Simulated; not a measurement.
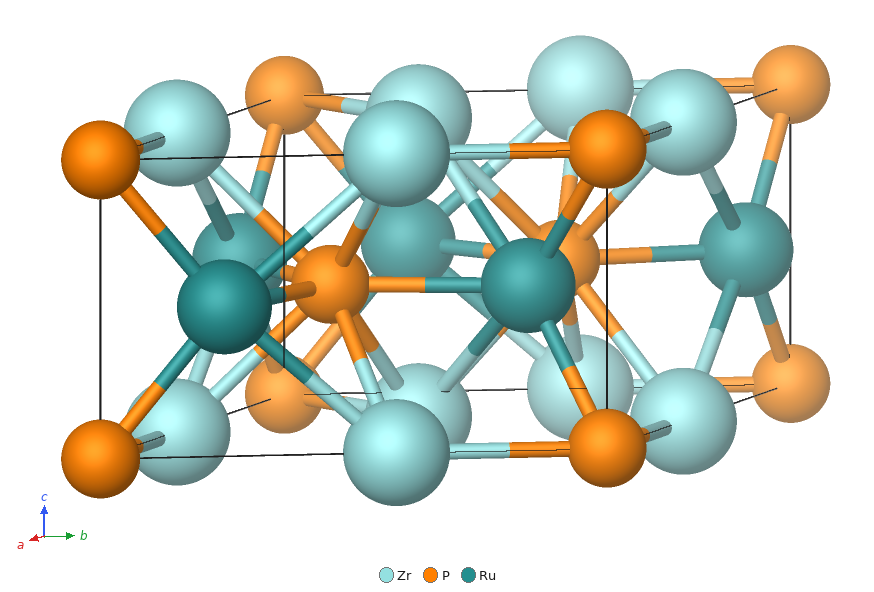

Ball-and-stick model, viewed slightly off an axis. The edges of the conventional unit cell are marked.

ZrPRu, space group P-62m (No. 189), a = 6.474 Å, b = 6.474 Å, c = 3.810 Å, α = 90.00°, β = 90.00°, γ = 120.00°. The structure was taken from a structure listed in the Materials Project. Earlier steps of the study may have refined or changed the cell and positions. An electronic-structure calculation with the program was run on it.

This one geometry was computed with an electronic-structure code (DFT, plane waves, PAW) at four levels of theory: PBE, LDA, PBE with spin-orbit coupling and r2SCAN.

> Which level gives the highest pressure at this volume, and what does that say about its equilibrium volume?

Highest: PBE (0.0 GPa) and PBE with spin-orbit coupling (0.0 GPa), which points to the largest equilibrium volume. Lowest, with the smallest volume: LDA (-10.2 GPa). Levels within 0.5 GPa of each other can't be told apart.

> How does the band gap change with the level of theory?

All levels give a metal.

> Collect the results in a table.

| level | cutoff (eV) | k-mesh of the run's cell | gap (eV) | pressure (GPa) |
| --- | --- | --- | --- | --- |
| PBE | 420 | 6×6×10 | metal | 0.0 |
| LDA | 420 | 6×6×10 | metal | -10.2 |
| PBE with spin-orbit coupling | 420 | 6×6×10 | metal | 0.0 |
| r2SCAN | 500 | 6×6×10 | metal | -2.0 |

Gaps are taken on the k-mesh, the band path or extra points of each run.

Wall-clock times with 9 atoms in the input: LDA single point, 2.7 min; PBE single point, 2.9 min; r2SCAN single point, 4.4 min; PBE single point with spin-orbit coupling, 7.4 min. They ran on 2 threads of Arm Neoverse V1. Launch command: `dft run input.yaml --threads 2 --pin off --max-ram 5120MiB --backend cpu --events-out ev --progress --plain --runs-dir out`. This isn't a like-for-like benchmark. The hosts were shared, and the program was a development build.
